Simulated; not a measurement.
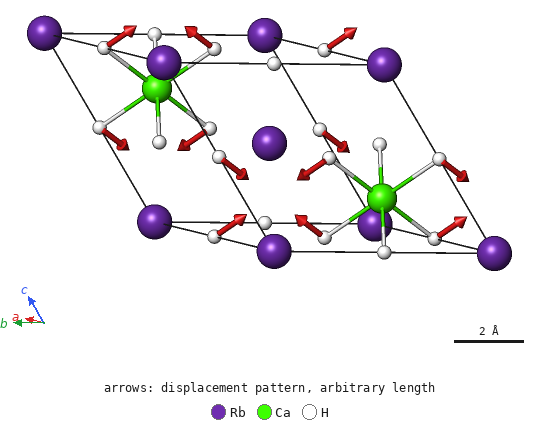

Phonons of crystalline RbCaH$_{3}$, space group Pm-3m (No. 221), at the zone centre of a doubled cell. The levels lie at 63 (×3), 98 (×3), 176 (×3), 207 (×3), 385 (×3), 446 (×3), 634 (×3), 1069 (×3), 1073 (×2), 1274 cm⁻¹. One mode is drawn. The red arrows give the relative displacements of the atoms. A ball-and-stick model of the cell of the calculation, seen from a free direction. Only the shorter bonds are drawn.

Level of theory: DFT PBE, scalar-relativistic, plane waves, PAW. Settings: plane-wave cutoff 420 eV; k-point mesh 4 × 4 × 4; occupations gaussian; smearing width 0.05 eV; no spin polarisation.

Frequencies are those without the non-analytic (LO–TO) term.

### Which of these frequencies is the drawn mode's?

The level at 634 cm⁻¹. This is a triply degenerate mode (one member of the set is drawn), level 7 of 10, counted from below (the three translations aside). The Ca atoms stay at rest; the Rb atoms hardly move; atoms of one kind move against one another, with no net shift of their sublattice. It changes sign from one half of the doubled cell to the other: it belongs to the zone boundary, q = (1/2, 1/2, 1/2) in the reciprocal vectors of the undoubled cell.

Run time: the PBE phonon run behind this took 11 s of wall time on 2 threads of Arm Neoverse V2, with a peak memory of 0.46 GiB. Command: `dft run input.yaml --threads 2 --pin off --max-ram 5120MiB --backend cpu --events-out ev --progress --plain --runs-dir out`. The host was shared, so the time is rough. The program was a development build.
